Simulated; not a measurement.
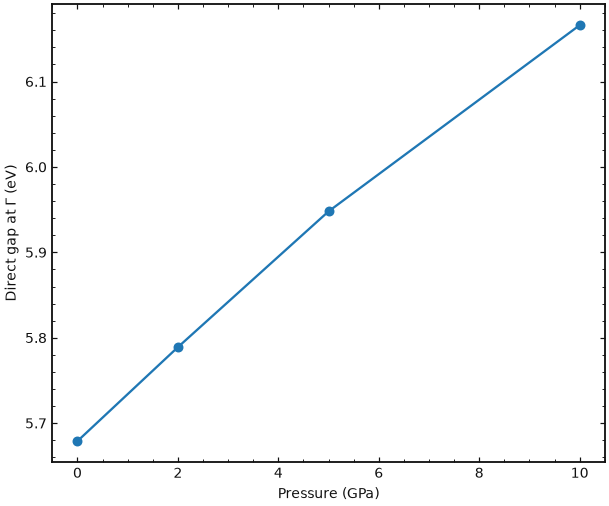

Direct gap at Γ.

System: Al₂O₃, space group R-3 (No. 148), 10 atoms in the primitive cell. Cell and atoms are relaxed at each pressure; at 0 GPa, a = 4.849 Å, c = 13.570 Å (hexagonal axes). Method: PBE, built-in PAW, no spin polarisation, no spin-orbit coupling, 5×5×5 k mesh, 420 eV cutoff, Fermi-Dirac smearing of 0.05 eV.

### How does this gap move from 0 GPa to 10 GPa?

Γ rises by 0.49 eV.

### What is the pressure coefficient?

A straight line through the points has a slope of +49 at Γ (meV per GPa).

The values:
```csv
pressure,Γ (eV),volume (Å³/atom)
0 GPa,5.68,9.21
2 GPa,5.79,9.12
5 GPa,5.95,8.98
10 GPa,6.17,8.77
```

LDA, GGA and most meta-GGA functionals understate gaps. The usual form of Al2O3 is corundum. A mesh with an odd division misses points of the zone boundary, where a smaller gap can lie.

Timing: 4 timed runs behind this (PBE cell relaxation; inputs of 10 atoms) took 5.2 to 11 s of wall time each, on 4 threads of various Arm Neoverse and Intel Xeon processors. The hosts were shared, so the times are rough. The program was a development build.
